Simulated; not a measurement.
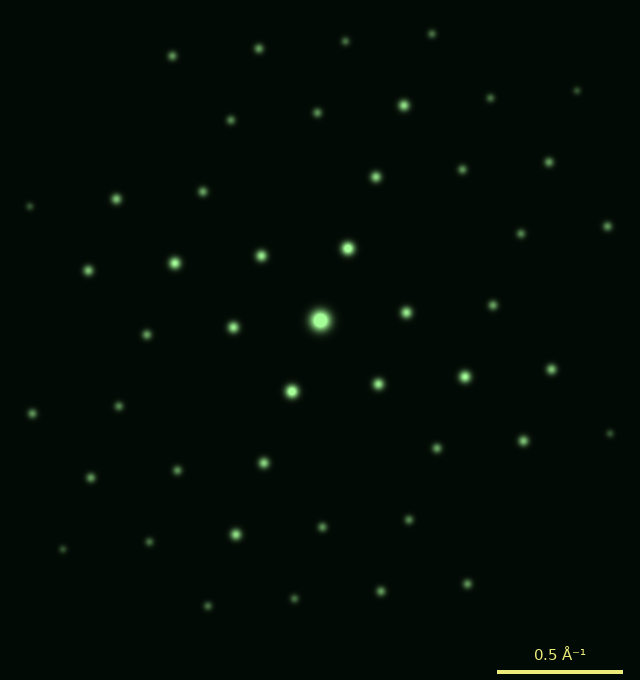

Computed electron diffraction pattern, 100 kV, single scattering only, B = 1 Å².

Phase: ZnS, space group P6_3mc (No. 186), a = 3.756 Å, c = 6.168 Å (hexagonal axes). Structure: coordinates from a relaxation at fixed volume with DFT PBEsol, scalar-relativistic, plane waves, PAW.

Question: Which low-index zone axis gives this pattern?

Answer: The spots form a centred rectangular net whose two shortest vectors correspond to d = 3.25 Å and 2.88 Å, 63.8° apart. They index as 0 1 0 and 1 0 -1, so the zone axis is ±[101] (or an equivalent direction of <101>).

Question: Which reflections of this zone are missing, and why?

Answer: A glide plane extinguishes reflections such as 1 1 -1, 1 -2 -1; reflections such as 3 -3 -3, 3 0 -3, 1 4 -1 are allowed by the space group but vanish because the atoms sit on special positions. In a thicker crystal double diffraction can put intensity into those places emptied by glide planes or screw axes that lie on the net of the visible spots, but never into those emptied by centring.

The PBEsol fixed-volume relaxation behind this (4 atoms in its input) took 9.6 s of wall time on 4 threads (processor not recorded). The program was a development build.
